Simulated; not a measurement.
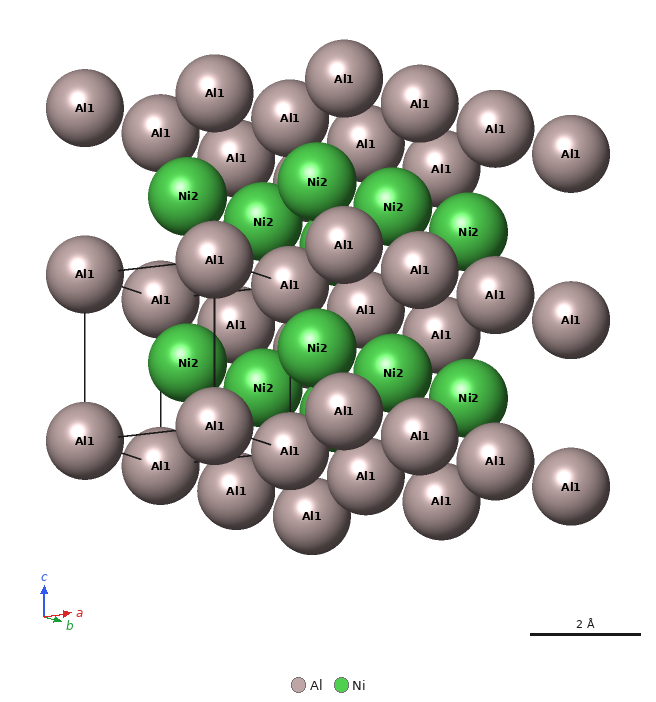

The structure of the first run (spheres-only view of the cell of the calculation, repeated 2 × 3 × 2, seen at an oblique angle; atoms are numbered from 1 in the order of the input). An atom can appear more than once, as a periodic image.

**Mending a geometry relaxation on AlNi**

System: AlNi (Cmmm, 2 atoms in the cell).
Method of the first run: DFT r2SCAN, scalar-relativistic, plane waves, PAW, no spin polarisation.

The structure derives from a Materials Project entry. The run did not end well. Text and figures count atoms from 1; the logs count them from 0 in places.

## Input file, the first run
```yaml
crystal:
  lattice:
    - [1.938694, -1.95319015, 0.0]
    - [1.938694, 1.95319015, 0.0]
    - [0.0, 0.0, 3.0994300413]
  atoms:
    - { symbol: Al, position: [0.0, 0.0, 0.0] }
    - { symbol: Ni, position: [0.5, 0.5, 0.5] }
basis:
  ecutwfc: 200
kpoints:
  mp_grid: { grid: [16, 16, 14] }
hamiltonian:
  xc: r2scan
scf:
  occupations: { method: gaussian, width: 0.1 }
output:
  forces: true
  stress: true
  eigenvalues: true
relax:
  adjacent_minimum: "off"
  f_tol: 0.01
  max_steps: 60
  cell: { stress_tol: 0.05 }
```

Command:
```bash
dft run input.yaml --threads 1 --pin off --max-ram 2560MiB --backend cpu --events-out ev --progress --plain --runs-dir out
```

Hardware: 1 thread of Intel Xeon @ 2.50GHz (Skylake/Cascade Lake), 189 GiB of memory available, shared host.

## Output, shortened to warnings, some set-up lines, iterations and results (the first run)
```
Warning: basis.ecutwfc = 200 eV is below the records' recommended 500 eV, and the density's cutoff is lower with it unless basis.ecutrho_ratio is high enough to keep the records' density cutoff: compare with a run at a higher cutoff
Error: variable-cell relaxation did not converge after 61 `relax_step` rows, as none of its last 20 fresh-basis SCF(s) at a relaxed cell met both thresholds with a finite energy. The last misses `relax.cell.stress_tol`: largest allowed force component 6.51e-30 eV/Å (`relax.f_tol` 1.00e-2 eV/Å), stress off the target on the free part of the cell 1.28e0 GPa (`relax.cell.stress_tol` 5.00e-2 GPa), …
Basis set: ecut = 200 eV, 155 PW (Γ), exchange–correlation on 60×60×60 points (64 copies of the dense FFT grid, shifted against one another)
Symmetry: 8 space group operations
k-points: 584 of 3584
Initial density: superposition of atomic densities (neutral atoms: chi_scale 0, normalization atom), corrected by the library's trained network
[...]
SCF iter   1: F=—  HF=-6373.064962 eV  |F-HF|=—  |Δ(HF+E_count)|=         —  Δρ=1.74e-1  dr2=2.73e0  dr2_τ=4.66e-1  ethr=1.77e-3  ⟨swp⟩=4.1  Hψ=38645  notcnv=0
SCF iter   2: F=—  HF=-6372.802425 eV  |F-HF|=—  |Δ(HF+E_count)|=   2.63e-1  Δρ=2.32e-1  dr2=9.39e0  dr2_τ=2.13e-2  ethr=1.77e-3  ⟨swp⟩=3.0  Hψ=23935  notcnv=0  defer=185
SCF iter   3: F=—  HF=-6371.734341 eV  |F-HF|=—  |Δ(HF+E_count)|=    1.07e0  Δρ=3.35e-2  dr2=7.24e-2  dr2_τ=6.63e-3  ethr=1.77e-3  ⟨swp⟩=2.2  Hψ=21799  notcnv=0  defer=236
SCF iter   4: F=—  HF=-6371.670254 eV  |F-HF|=—  |Δ(HF+E_count)|=   6.41e-2  Δρ=8.51e-3  dr2=9.47e-3  dr2_τ=4.60e-4  ethr=3.45e-4  ⟨swp⟩=2.0  Hψ=21307  notcnv=0  defer=214
SCF iter   5: F=—  HF=-6371.676587 eV  |F-HF|=—  |Δ(HF+E_count)|=   6.33e-3  Δρ=4.57e-3  dr2=2.72e-3  dr2_τ=1.40e-5  ethr=4.51e-5  ⟨swp⟩=1.0  Hψ=10789  notcnv=0  defer=213
[... 485 lines ...]
SCF iter   5: F=—  HF=-6371.728392 eV  |F-HF|=—  |Δ(HF+E_count)|=   9.37e-8  Δρ=3.51e-6  dr2=1.62e-9  dr2_τ=1.73e-11  ethr=7.27e-11  ⟨swp⟩=2.0  Hψ=13708  notcnv=0
SCF iter   6: F=—  HF=-6371.728392 eV  |F-HF|=—  |Δ(HF+E_count)|=  7.37e-11  Δρ=4.67e-7  dr2=3.79e-11  dr2_τ=3.28e-13  ethr=7.70e-12  ⟨swp⟩=2.5  Hψ=12904  notcnv=0
SCF iter   7: F=-6371.728392 eV  HF=-6371.728392 eV  |F-HF|=9.09e-13  |Δ(HF+E_count)|=    0.00e0  Δρ=4.78e-8  dr2=2.35e-13  dr2_τ=6.28e-15  ethr=1.00e-12  ⟨swp⟩=4.0  Hψ=27393 …
SCF 61 converged in 7 iterations: F = -6371.728392 eV  dr2 = 2.35e-13
relax step  61: F+E_penalty+E_count = -6371.72839205 eV  Δ(F+E_penalty+E_count) = -6.606e-2 eV  max|allowed force component| = 6.508e-30 eV/Å  Δτ_max = 0.0000 Å  P = +1.156 …
basis re-selected at this cell: Δ(F+E_penalty+E_count) = -6.606e-2 eV, ΔP = +1.163 GPa vs the last step (what re-selecting the basis moved, of the pressure what is left beyond the Pulay correction that the steps carried, after the strain that the cell walked since its last selection, with what the …
Step failed. What follows is not a result of the run: it is the report of the last solve that finished, which converged after 7 SCF iterations.
Free energy (F): -6371.728392 eV
Harris-Foulkes:  -6371.728392 eV  (|F-HF|=9.09e-13)
Internal energy: -6371.724176 eV  (E = F + TS)
E sigma→0 (E₀):  -6371.726284 eV
Entropy (-TS):   -0.004216 eV (-2.108 meV/atom)
Fermi energy:    13.163627 eV
--- Per-component energies (eV) ---
  E_band       = -382.627860
  E_kinetic    = 346.643713
  E_local      = -4545.223439  (includes V_loc(G=0)·N_el)
  E_nonlocal   = 690.214136
  E_hartree    = 1973.503064
  E_xc         = -118.908092
  E_vxc        = -153.354124  (∫ρ·V_xc dr)
  E_paw        = -2170.200373  (= ΣΔE_a)
  E_vpaw       = -678.347666  (= ΣTr[D̂ρ^β])
  E_aug_tail   = 0.040871  (compensation charges beyond the density's cutoff)
  E_vtau       = 10.392558  (kinetic-family band-sum trace: ∫τ·v_τ [+ j·A + Jᵃ·Aᵃ] dr)
  E_ewald      = -2547.433880
  E_core_change = -0.360177  (= ΣΔE_core)
  E_smearing   = -0.004216  (= −TS)
  E_closure    = -0.000000  (closes the sum)
  Σ components = -6371.728392   (vs F -6371.728392, Δ=0.00e0)
--- Forces (eV/Å), atoms counted from 1 ---
  atom   1  Al    -0.00000000     0.00000000     0.00000000
  atom   2  Ni     0.00000000     0.00000000     0.00000000
  max |Σ_I F_I| component: 1.22e-29 eV/Å
--- Stress (GPa, compression-positive) ---
        1.081288      -0.000000      -0.000000
       -0.000000       1.284426       0.000000
       -0.000000       0.000000       1.102574
  P = ⅓ Tr σ = 1.1561 GPa (11.561 kbar)
End of that report.
[...]
```

### What went wrong, and how is the input to be mended?

The run did not converge: “variable-cell relaxation did not converge after 61 `relax_step` rows, as none of its last 20 fresh-basis SCF(s) at a relaxed cell met both thresholds with a finite energy …” Its last values aren't those of a finished run. The program warns: the cutoff is below the recommended one.

A run of the same system that converges differs from this input as follows (lines with − go, lines with + come):
```diff
-  ecutwfc: 200
+  ecutwfc: 500
```

## Output, shortened to warnings, some set-up lines, iterations and results (the second run)
```
Basis set: ecut = 500 eV, 587 PW (Γ), exchange–correlation on 96×96×96 points (64 copies of the dense FFT grid, shifted against one another)
Symmetry: 8 space group operations
k-points: 584 of 3584
Initial density: superposition of atomic densities (neutral atoms: chi_scale 0, normalization atom), corrected by the library's trained network
[...]
SCF iter   1: F=—  HF=-6386.956875 eV  |F-HF|=—  |Δ(HF+E_count)|=         —  Δρ=2.61e-2  dr2=1.24e-1  dr2_τ=5.86e-2  ethr=1.77e-3  ⟨swp⟩=4.9  Hψ=40418  notcnv=0
SCF iter   2: F=—  HF=-6387.020068 eV  |F-HF|=—  |Δ(HF+E_count)|=   6.32e-2  Δρ=1.92e-2  dr2=4.30e-2  dr2_τ=7.49e-4  ethr=5.92e-4  ⟨swp⟩=3.3  Hψ=21798  notcnv=0  defer=205
SCF iter   3: F=—  HF=-6387.010002 eV  |F-HF|=—  |Δ(HF+E_count)|=   1.01e-2  Δρ=5.39e-3  dr2=5.47e-3  dr2_τ=2.13e-5  ethr=2.05e-4  ⟨swp⟩=2.1  Hψ=14241  notcnv=0  defer=205
SCF iter   4: F=—  HF=-6387.009116 eV  |F-HF|=—  |Δ(HF+E_count)|=   8.86e-4  Δρ=1.10e-3  dr2=1.19e-4  dr2_τ=4.28e-6  ethr=2.61e-5  ⟨swp⟩=1.2  Hψ=9128  notcnv=0  defer=205
SCF iter   5: F=—  HF=-6387.009168 eV  |F-HF|=—  |Δ(HF+E_count)|=   5.14e-5  Δρ=1.16e-3  dr2=2.02e-4  dr2_τ=9.47e-7  ethr=5.68e-7  ⟨swp⟩=2.1  Hψ=13450  notcnv=0  defer=205
[... 43 lines ...]
SCF iter   5: F=—  HF=-6387.055931 eV  |F-HF|=—  |Δ(HF+E_count)|=   1.24e-7  Δρ=2.02e-6  dr2=2.73e-10  dr2_τ=2.02e-10  ethr=8.21e-11  ⟨swp⟩=2.7  Hψ=14563  notcnv=0
SCF iter   6: F=—  HF=-6387.055931 eV  |F-HF|=—  |Δ(HF+E_count)|=   1.17e-9  Δρ=8.24e-7  dr2=6.68e-11  dr2_τ=4.72e-12  ethr=1.30e-12  ⟨swp⟩=2.0  Hψ=14062  notcnv=0
SCF iter   7: F=-6387.055931 eV  HF=-6387.055931 eV  |F-HF|=3.64e-12  |Δ(HF+E_count)|=  4.27e-11  Δρ=1.88e-7  dr2=4.67e-12  dr2_τ=1.65e-13  ethr=1.00e-12  ⟨swp⟩=5.5  Hψ=35961 …
SCF 6 converged in 7 iterations: F = -6387.055931 eV  dr2 = 4.67e-12
relax step   6: F+E_penalty+E_count = -6387.05593066 eV  Δ(F+E_penalty+E_count) = -3.326e-4 eV  max|allowed force component| = 2.445e-29 eV/Å  Δτ_max = 0.0000 Å  P = -0.020 …
basis re-selected at this cell: Δ(F+E_penalty+E_count) = -3.326e-4 eV, ΔP = +0.001 GPa vs the last step (what re-selecting the basis moved, of the pressure what is left beyond the Pulay correction that the steps carried, after the strain that the cell walked since its last selection, with what the …
SCF converged after 7 iterations
Free energy (F): -6387.055931 eV
Harris-Foulkes:  -6387.055931 eV  (|F-HF|=3.64e-12)
Internal energy: -6387.052316 eV  (E = F + TS)
E sigma→0 (E₀):  -6387.054123 eV
Entropy (-TS):   -0.003615 eV (-1.808 meV/atom)
Fermi energy:    14.149392 eV
--- Per-component energies (eV) ---
  E_band       = -355.752972
  E_kinetic    = 311.669855
  E_local      = -4429.455929  (includes V_loc(G=0)·N_el)
  E_nonlocal   = 652.160338
  E_hartree    = 1910.775962
  E_xc         = -117.370669
  E_vxc        = -151.366568  (∫ρ·V_xc dr)
  E_paw        = -2120.931146  (= ΣΔE_a)
  E_vpaw       = -570.750774  (= ΣTr[D̂ρ^β])
  E_aug_tail   = 0.000233  (compensation charges beyond the density's cutoff)
  E_vtau       = 10.438138  (kinetic-family band-sum trace: ∫τ·v_τ [+ j·A + Jᵃ·Aᵃ] dr)
  E_ewald      = -2593.540783
  E_core_change = -0.360177  (= ΣΔE_core)
  E_smearing   = -0.003615  (= −TS)
  E_closure    = 0.000000  (closes the sum)
  Σ components = -6387.055931   (vs F -6387.055931, Δ=0.00e0)
--- Forces (eV/Å), atoms counted from 1 ---
  atom   1  Al     0.00000000     0.00000000     0.00000000
  atom   2  Ni     0.00000000     0.00000000     0.00000000
  max |Σ_I F_I| component: 5.21e-29 eV/Å
--- Stress (GPa, compression-positive) ---
       -0.019775      -0.000000      -0.000000
       -0.000000       0.009191       0.000000
       -0.000000       0.000000      -0.049759
  P = ⅓ Tr σ = -0.0201 GPa (-0.201 kbar)
--- Relaxed structure (5 steps of the walk, 5 accepted, 1 SCFs on fresh bases) ---
  F+E_penalty+E_count = -6387.05593066 eV   max|allowed force component| = 2.445e-29 eV/Å   (the final SCF, on the basis selected at the relaxed cell)
  cell:  # Å, volume = 23.4747 Å³
    - [2.0223668446055276, -2.0221508875843073, 3.7316587264283846e-33]
    - [2.0223668446055276, 2.0221508875843073, -3.4112638517449453e-34]
    - [2.7102569550639583e-33, -3.231460215653181e-33, 2.8701018261013793]
  atoms:
    - { symbol: Al, position: [4.354371467168172e-35, 9.554208867077528e-35, 8.236092143148846e-84] }
[...]
```

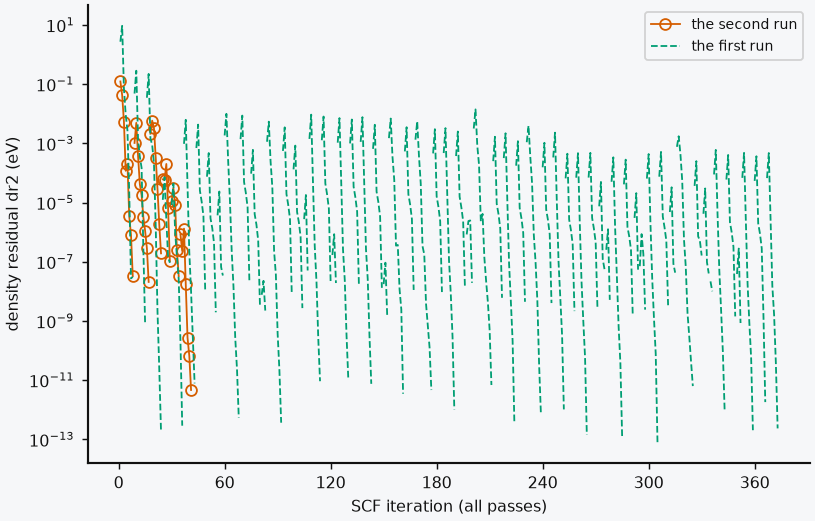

Convergence of the two runs: density residual dr2 against the SCF iteration. A break in a curve parts two SCF passes. The second run takes 41 iterations in all, and the first run stops after 373.

## The two runs side by side

```csv
quantity,the first run,the second run
outcome,not converged,converged
free energy per atom (eV),–,−3193.5280
gap on the mesh (eV),–,0.00
pressure (GPa),–,−0.02
volume per atom (Å³),–,11.74
largest force (eV/Å),–,0.000
SCF iterations,–,41
irreducible k-points,–,584
wall time (shared host),18 min,5.4 min
```

Notes on the second run: The run has no spin polarisation, so a magnetic state may lie lower.
